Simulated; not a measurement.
## AlP: a failed or faulty run and its cure

System: AlP (F-43m, 4 atoms in the cell, total charge +6).
Method of the first run: DFT, PBE, plane waves, PAW, no spin polarisation.

The structure derives from a Materials Project entry. Some settings of this run were made unusual or wrong on purpose. Text and figures count atoms from 1; the logs count them from 0 in places.

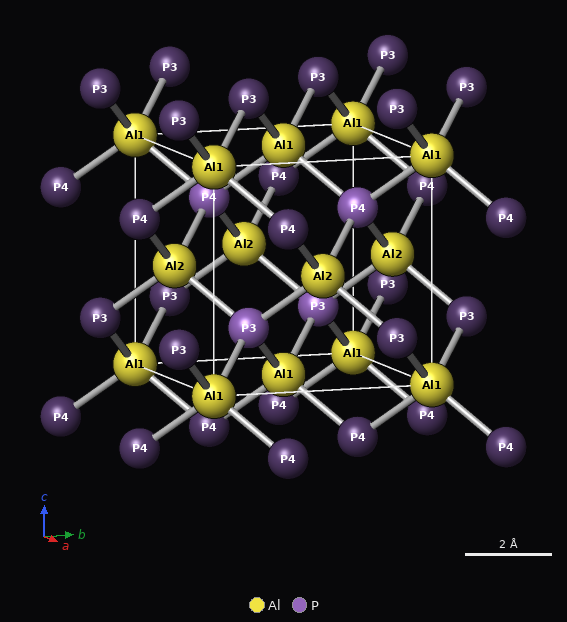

**Figure 1.** The structure as given in the input (ball-and-stick view of the cell 2 times as large as that of the calculation, set on its symmetry axes, seen slightly off an axis; neighbours outside the cell are drawn fainter; atoms are numbered from 1 in the order of the input).

Input, the first run:
```yaml
crystal:
  lattice:
    - [2.7261332456, 2.7261332456, 0.0]
    - [-2.7261332456, 2.7261332456, 0.0]
    - [0.0, 0.0, 5.4522664911]
  atoms:
    - { symbol: Al, position: [0.0, 0.0, 0.0] }
    - { symbol: Al, position: [0.5, 0.5, 0.5] }
    - { symbol: P, position: [0.5, 0.0, 0.25] }
    - { symbol: P, position: [0.0, 0.5, 0.75] }
basis:
  ecutwfc: 420
kpoints:
  mp_grid: { grid: [8, 8, 6] }
hamiltonian:
  xc: pbe
scf:
  occupations: { method: gaussian, width: 0.02 }
  max_iter: 100
output:
  forces: true
  eigenvalues: true
  stress: true
total_charge: 6
```

Command:
```bash
dft run input.yaml --threads 1 --pin off --max-ram 2560MiB --backend cpu --events-out ev --progress --plain --runs-dir out
```

Hardware: 1 thread of AMD EPYC (Zen 5), 32 GiB of memory available, shared host.

Output, shortened to warnings, some set-up lines, iterations and results (the first run):
```
Basis set: ecut = 420 eV, 1611 PW (Γ), exchange–correlation on 54×54×80 points (8 copies of the dense FFT grid, shifted against one another)
Symmetry: 16 space group operations
k-points: 60 of 384 (time reversal used)
Initial density: superposition of atomic densities (neutral atoms scaled as one to the charged cell's electrons: chi_scale 0, normalization atom), corrected by the library's trained network
[...]
SCF iter   1: F=—  HF=-2611.278348 eV  |F-HF|=—  |Δ(HF+E_count)|=         —  Δρ=4.14e-2  dr2=2.17e0  ethr=1.77e-3  ⟨swp⟩=7.2  Hψ=4995  notcnv=0
SCF iter   2: F=—  HF=-2610.580439 eV  |F-HF|=—  |Δ(HF+E_count)|=   6.98e-1  Δρ=2.36e-2  dr2=7.70e-1  ethr=1.77e-3  ⟨swp⟩=2.7  Hψ=1473  notcnv=0  defer=17
SCF iter   3: F=—  HF=-2610.226769 eV  |F-HF|=—  |Δ(HF+E_count)|=   3.54e-1  Δρ=2.04e-3  dr2=3.02e-3  ethr=1.77e-3  ⟨swp⟩=3.0  Hψ=1245  notcnv=0  defer=17
SCF iter   4: F=—  HF=-2610.229597 eV  |F-HF|=—  |Δ(HF+E_count)|=   2.83e-3  Δρ=3.62e-4  dr2=2.14e-4  ethr=3.02e-5  ⟨swp⟩=3.5  Hψ=1620  notcnv=0  defer=17
SCF iter   5: F=—  HF=-2610.229552 eV  |F-HF|=—  |Δ(HF+E_count)|=   4.55e-5  Δρ=5.22e-5  dr2=1.72e-6  ethr=2.14e-6  ⟨swp⟩=2.0  Hψ=828  notcnv=0  defer=17
SCF iter   6: F=—  HF=-2610.229538 eV  |F-HF|=—  |Δ(HF+E_count)|=   1.36e-5  Δρ=3.55e-6  dr2=1.02e-8  ethr=1.00e-9  ⟨swp⟩=9.8  Hψ=4097  notcnv=0
SCF iter   7: F=-2610.229538 eV  HF=-2610.229538 eV  |F-HF|=1.03e-10  |Δ(HF+E_count)|=   3.82e-8  Δρ=5.20e-7  dr2=2.17e-10  ethr=1.02e-10  ⟨swp⟩=2.6  Hψ=1991  notcnv=0
SCF 1 converged in 7 iterations: F = -2610.229538 eV  dr2 = 2.17e-10
SCF converged after 7 iterations
Free energy (F): -2610.229538 eV
Harris-Foulkes:  -2610.229538 eV  (|F-HF|=1.03e-10)
Internal energy: -2610.228085 eV  (E = F + TS)
E sigma→0 (E₀):  -2610.228812 eV
Entropy (-TS):   -0.001453 eV (-0.363 meV/atom)
Fermi energy:    2.615266 eV
--- Per-component energies (eV) ---
  E_band       = -15.592065
  E_kinetic    = 112.149664
  E_local      = -136.300577  (includes V_loc(G=0)·N_el)
  E_nonlocal   = 72.558906
  E_hartree    = 28.853689
  E_xc         = -144.140567
  E_vxc        = -103.726080  (∫ρ·V_xc dr)
  E_paw        = -2068.111795  (= ΣΔE_a)
  E_vpaw       = -17.981380  (= ΣTr[D̂ρ^β])
  E_aug_tail   = 0.000006  (compensation charges beyond the density's cutoff)
  E_ewald      = -475.237412
  E_smearing   = -0.001453  (= −TS)
  E_closure    = 0.000000  (closes the sum)
  E_deformation_potential = 72.967632  (in the stress; not in F)
  Σ components = -2610.229538   (vs F -2610.229538, Δ=0.00e0)
--- Forces (eV/Å), atoms counted from 1 ---
  atom   1  Al     0.00000000     0.00000000     0.00000000
  atom   2  Al     0.00000000     0.00000000     0.00000000
  atom   3  P      0.00000000    -0.00000000     0.00000000
  atom   4  P      0.00000000    -0.00000000     0.00000000
  max |Σ_I F_I| component: 1.20e-16 eV/Å
--- Stress (GPa, compression-positive) ---
       42.766469       0.000000      -0.000000
        0.000000      42.766469      -0.000000
        0.000000      -0.000000      42.271717
  P = ⅓ Tr σ = 42.6016 GPa (426.016 kbar)
```

**What should be changed in this input?**

A setting was made wrong on purpose: a charge that the system can't hold (`total_charge`). So large a charge makes the cell unphysical, and its energy depends on the uniform background. The run converged all the same; its numbers are those of the faulty input and shouldn't be used.

A run of the same system that converges differs from this input as follows (lines with − go, lines with + come):
```diff
-  max_iter: 100
-total_charge: 6
```

Output, shortened to warnings, some set-up lines, iterations and results (the second run):
```
Basis set: ecut = 420 eV, 1611 PW (Γ), exchange–correlation on 54×54×80 points (8 copies of the dense FFT grid, shifted against one another)
Symmetry: 16 space group operations
k-points: 60 of 384 (time reversal used)
Initial density: superposition of atomic densities (neutral atoms: chi_scale 0, normalization atom), corrected by the library's trained network
[...]
SCF iter   1: F=—  HF=-2588.868216 eV  |F-HF|=—  |Δ(HF+E_count)|=         —  Δρ=1.30e-3  dr2=2.35e-3  ethr=1.77e-3  ⟨swp⟩=8.1  Hψ=5998  notcnv=0
SCF iter   2: F=—  HF=-2588.867421 eV  |F-HF|=—  |Δ(HF+E_count)|=   7.95e-4  Δρ=3.99e-4  dr2=8.95e-5  ethr=1.47e-5  ⟨swp⟩=2.9  Hψ=2024  notcnv=0
SCF iter   3: F=—  HF=-2588.867512 eV  |F-HF|=—  |Δ(HF+E_count)|=   9.06e-5  Δρ=1.80e-4  dr2=1.85e-5  ethr=5.59e-7  ⟨swp⟩=2.4  Hψ=1176  notcnv=0
SCF iter   4: F=-2588.867540 eV  HF=-2588.867540 eV  |F-HF|=1.13e-7  |Δ(HF+E_count)|=   2.79e-5  Δρ=1.20e-5  dr2=8.37e-8  ethr=1.15e-7  ⟨swp⟩=2.8  Hψ=1304  notcnv=0
SCF iter   5: F=-2588.867540 eV  HF=-2588.867540 eV  |F-HF|=1.10e-9  |Δ(HF+E_count)|=   1.31e-7  Δρ=1.81e-6  dr2=2.34e-9  ethr=5.23e-10  ⟨swp⟩=2.1  Hψ=1212  notcnv=0
SCF iter   6: F=-2588.867540 eV  HF=-2588.867540 eV  |F-HF|=4.55e-12  |Δ(HF+E_count)|=   1.86e-9  Δρ=1.31e-7  dr2=1.73e-11  ethr=1.46e-11  ⟨swp⟩=2.9  Hψ=3481  notcnv=0
SCF 1 converged in 6 iterations: F = -2588.867540 eV  dr2 = 1.73e-11
SCF converged after 6 iterations
Free energy (F): -2588.867540 eV
Harris-Foulkes:  -2588.867540 eV  (|F-HF|=4.55e-12)
Internal energy: -2588.867540 eV  (E = F + TS)
E sigma→0 (E₀):  -2588.867540 eV
Fermi energy:    5.872005 eV
--- Per-component energies (eV) ---
  E_band       = 10.164750
  E_kinetic    = 188.152972
  E_local      = -163.786807  (includes V_loc(G=0)·N_el)
  E_nonlocal   = 89.418430
  E_hartree    = 49.799281
  E_xc         = -203.318370
  E_vxc        = -180.430012  (∫ρ·V_xc dr)
  E_paw        = -2073.895635  (= ΣΔE_a)
  E_vpaw       = -22.788425  (= ΣTr[D̂ρ^β])
  E_aug_tail   = 0.000002  (compensation charges beyond the density's cutoff)
  E_ewald      = -475.237412
  E_smearing   = -0.000000  (= −TS)
  E_closure    = -0.000000  (closes the sum)
  Σ components = -2588.867540   (vs F -2588.867540, Δ=0.00e0)
--- Forces (eV/Å), atoms counted from 1 ---
  atom   1  Al     0.00000000    -0.00000000     0.00000000
  atom   2  Al    -0.00000000    -0.00000000     0.00000000
  atom   3  P      0.00000000    -0.00000000    -0.00000000
  atom   4  P      0.00000000    -0.00000000    -0.00000000
  max |Σ_I F_I| component: 5.55e-17 eV/Å
--- Stress (GPa, compression-positive) ---
        2.678557       0.000000      -0.000000
        0.000000       2.678557       0.000000
       -0.000000       0.000000       2.664314
  P = ⅓ Tr σ = 2.6738 GPa (26.738 kbar)
```

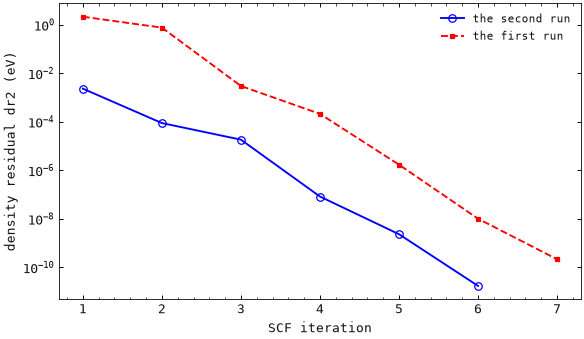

**Figure 2.** Convergence of the two runs: density residual dr2 against the SCF iteration. The second run takes 6 iterations in all, and the first run takes 7.

The two runs side by side:

| quantity | the first run | the second run |
| --- | --- | --- |
| outcome | converged | converged |
| free energy per atom (eV) | −652.5574 | −647.2169 |
| gap on the mesh (eV) | 0.00 | 1.57 |
| pressure (GPa) | 42.60 | 2.67 |
| largest force (eV/Å) | 0.000 | 0.000 |
| SCF iterations | 7 | 6 |
| irreducible k-points | 60 | 60 |
| plane waves at Γ | 1611 | 1611 |
| wall time (shared host) | 1.9 s | 1.8 s |

The total energies belong to different systems, so their difference says nothing on which is more stable or more accurate. A gap of 1.57 eV opens on the mesh, where the first run has none. The pressure goes from 42.60 to 2.67 GPa. A charged cell is computed with a uniform neutralising background, so its energy and pressure depend on the cell and aren't those of a real crystal. The SCF takes 6 iterations against 7.
